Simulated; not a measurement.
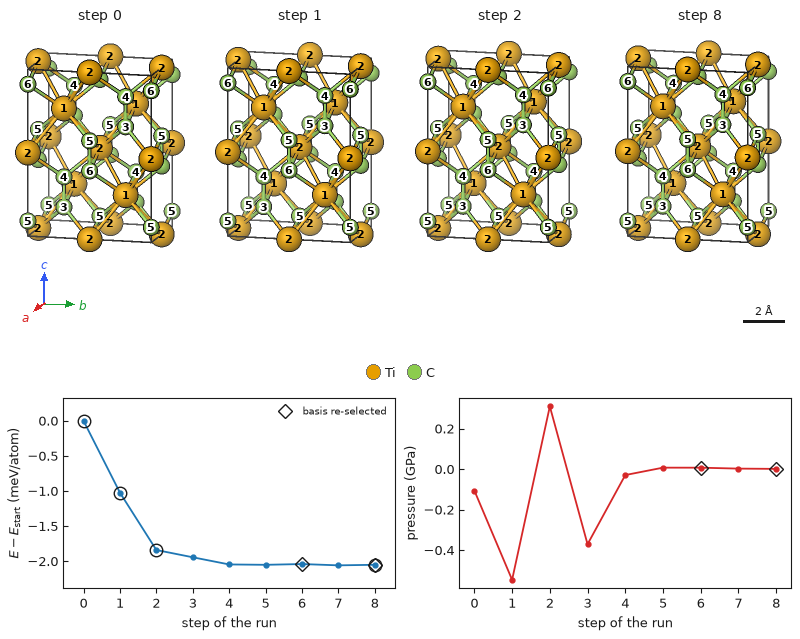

Frames of a relaxation of solid TiC2 (a generated structure, set up in Fddd), marked on the history of the run. The picture is a ball-and-stick view of the conventional cell (4 times the calculation's cell), seen slightly off an axis. Lengths and directions refer to the drawn axes.

Case: Si → C on all its sites, cell and atoms relaxed.

Computed with DFT PBE, scalar-relativistic, plane waves, PAW. Set-up: plane-wave cutoff 420 eV; k-point mesh 12 × 12 × 12; occupations gaussian; smearing width 0.1 eV; no spin polarisation; cell and atoms relaxed; force threshold 0.01 eV/Å; at most 60 steps.

> Describe the path.

The largest moves relative to the cell, 0.014 Å, are those of C3, C4, C5 and C6. C3 goes along +c. Ti stays in place. The drawn cell changes as follows: a 4.077 → 4.092 Å (+0.4 %), b 6.262 → 6.078 Å (−2.9 %), c 8.371 → 8.515 Å (+1.7 %); the volume changes by −0.9 %. Near-neighbour distances that change, for instance: Ti1–C5 2.296 → 2.289 Å, Ti1–C3 2.174 → 2.181 Å. Bond angles that change, for instance: Ti1–C5–Ti1 108.9° → 106.3°. The space group stays Fddd (No. 70). After 6 accepted moves (8 points after the start) the energy has fallen by 2.0 meV per atom. Largest force component: 0.064 eV/Å at the start, under 0.0001 eV/Å at the end. The pressure goes from −0.11 to 0.00 GPa. The SCF was repeated twice at an unchanged geometry on a basis and grid sized afresh for the cell, which shifted the energy by less than 0.05 meV per atom at most. Energy changes below include the shifts from bases selected anew. From step 0 to 1: energy −1.0 meV per atom. From step 1 to 2: volume −0.7 %, energy −0.8 meV per atom. From step 2 to 8: volume −0.2 %, energy −0.2 meV per atom.

```json
{"step": "0", "E − E(0), meV/atom": "0.00", "largest force component, eV/Å": "0.0641", "pressure, GPa": "-0.11", "volume, Å³/atom": "8.905", "note": ""}
{"step": "1", "E − E(0), meV/atom": "-1.02", "largest force component, eV/Å": "0.0288", "pressure, GPa": "-0.55", "volume, Å³/atom": "8.907", "note": ""}
{"step": "2", "E − E(0), meV/atom": "-1.84", "largest force component, eV/Å": "0.1176", "pressure, GPa": "0.31", "volume, Å³/atom": "8.845", "note": ""}
{"step": "3", "E − E(0), meV/atom": "-1.94", "largest force component, eV/Å": "0.0293", "pressure, GPa": "-0.37", "volume, Å³/atom": "8.843", "note": ""}
{"step": "4", "E − E(0), meV/atom": "-2.04", "largest force component, eV/Å": "0.0194", "pressure, GPa": "-0.03", "volume, Å³/atom": "8.827", "note": ""}
{"step": "5", "E − E(0), meV/atom": "-2.05", "largest force component, eV/Å": "0.0002", "pressure, GPa": "0.01", "volume, Å³/atom": "8.830", "note": ""}
{"step": "6", "E − E(0), meV/atom": "-2.04", "largest force component, eV/Å": "0.0016", "pressure, GPa": "0.01", "volume, Å³/atom": "8.830", "note": "same geometry, new basis"}
{"step": "7", "E − E(0), meV/atom": "-2.06", "largest force component, eV/Å": "0.0001", "pressure, GPa": "0.00", "volume, Å³/atom": "8.824", "note": ""}
{"step": "8", "E − E(0), meV/atom": "-2.05", "largest force component, eV/Å": "0.0000", "pressure, GPa": "0.00", "volume, Å³/atom": "8.824", "note": "same geometry, new basis"}
```

Run time: the PBE cell relaxation behind this (6 atoms in its input) needed 2.7 min (wall time) on one thread of Intel Xeon Platinum 8488C (Sapphire Rapids), with a peak memory of 0.66 GiB. Command: `dft run input.yaml --threads 1 --pin off --max-ram 2560MiB --backend cpu --events-out ev --progress --plain --runs-dir out`. The host was shared with other jobs. The program was a development build.
